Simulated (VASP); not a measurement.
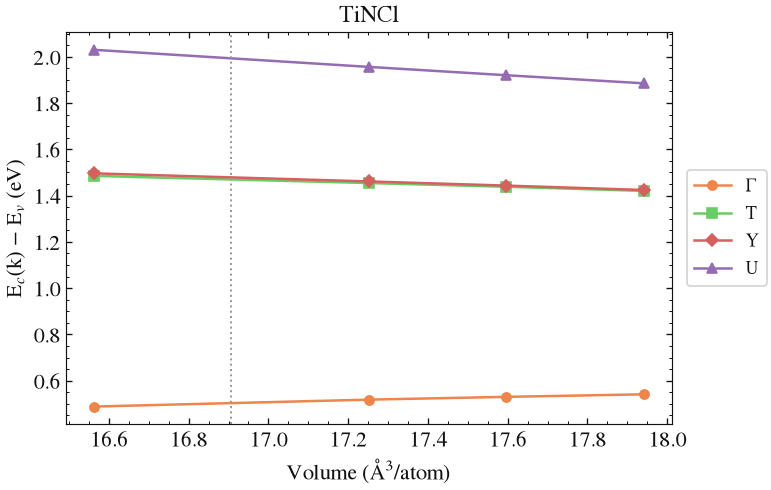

Lowest conduction level at each named k point, counted from the valence-band top at Γ. In reduced coordinates of the cell that was run, T is (0, 0.5, 0.5), Y is (0, 0.5, 0) and U is (0.5, 0, 0.5). One run is left out (dotted line).

System: TiNCl, space group Pmmn, 6 atoms in the cell. The cell is scaled at fixed shape and fractional positions. At 17.25 Å³/atom, a = 3.24 Å, b = 3.92 Å, c = 8.15 Å, α = 90.00°, β = 90.00°, γ = 90.00°. VASP 6.6.1; PBEsol, VASP PAW PBE potentials, release 64 (Ti_sv, Cl, N), no spin polarisation, no spin-orbit coupling, 8×6×4 k mesh, 520 eV cutoff, Gaussian smearing of 0.02 eV.

```csv
volume,Γ (eV),T (eV),Y (eV),U (eV)
16.56 Å³/atom,0.49,1.49,1.50,2.03
17.25 Å³/atom,0.52,1.45,1.46,1.96
17.60 Å³/atom,0.53,1.44,1.44,1.92
17.94 Å³/atom,0.54,1.42,1.42,1.89
```

> Fill in the row for 16.91 Å³/atom.

Fits through the other points against the logarithm of the volume give 0.50 eV at Γ, 1.47 eV at T, 1.48 eV at Y and 1.99 eV at U (straight lines). The run itself gives 0.50, 1.47, 1.48 and 1.99 eV, within 0.01 eV of the estimates.

The PAW data sets were made with another functional. This functional lacks dispersion, which binds the layers, so the pressure across them comes out too large. LDA, GGA and most meta-GGA functionals understate gaps.

Cost: 5 timed runs behind this (PBEsol equation of state; inputs of 6 atoms) took 41 to 46 s of wall time each (median 45 s), on 2 MPI ranks of Intel Xeon 6975P-C (Granite Rapids). Launch command: `mpirun -np 2 vasp_std > vasp.out`. The hosts were shared, so the times are rough.
